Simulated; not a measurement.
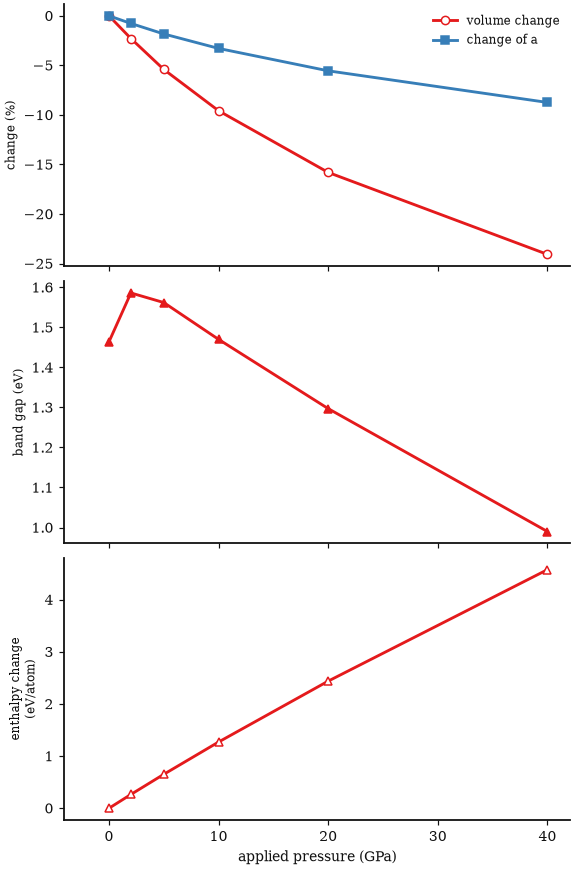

The plot gives the computed volume change, band gap, change of a and enthalpy change against applied pressure for Ga₂AsP, space group R3m (No. 160).

Starting cell:
```
Ga P As
1.0
     1.96480    1.13440    6.42050
    -1.96480    1.13440    6.42050
     0.00000   -2.26880    6.42050
Ga P As
2 1 1
Direct
  0.99760 0.99760 0.99760
  0.50250 0.50250 0.50250
  0.62510 0.62510 0.62510
  0.12490 0.12490 0.12490
```

Method: volume, enthalpy and cell of a crystal along a series of hydrostatic pressures at zero temperature, keeping its symmetry; changes are against the given cell; the k mesh follows the cell and the gap; plane waves with PAW datasets, Γ-centred k mesh; energies extrapolated to zero smearing. Level: r2SCAN, no spin polarisation.

```json
{"setting": "wave cutoff", "value": "500 eV"}
{"setting": "occupations", "value": "Gaussian"}
{"setting": "k mesh at zero pressure", "value": "12×12×12"}
{"setting": "smearing width at zero pressure", "value": "0.02 eV"}
```

The change of b equals the change of a; the change of c equals the change of a.

The point at applied pressure −2 GPa is left out of the plot. What does the calculation give there?

| applied pressure (GPa) | volume change (%) | band gap (eV) | change of a (%) | enthalpy change (eV/atom) |
| --- | --- | --- | --- | --- |
| −2 | 2.71 | 1.286 | 0.89 | −0.27 |

Cost: 7 timed runs behind this (inputs of 4 atoms) needed 1.8 to 2.7 min of wall time each (median 2.2 min), on one thread of Intel Xeon 6975P-C (Granite Rapids). Of these: r2SCAN cell relaxation, 2.6 min. Launch command: `dft run input.yaml --threads 1 --pin off --max-ram 2560MiB --backend cpu --events-out ev --progress --plain --runs-dir out`. The hosts were shared, so the times are rough. The program was a development build.
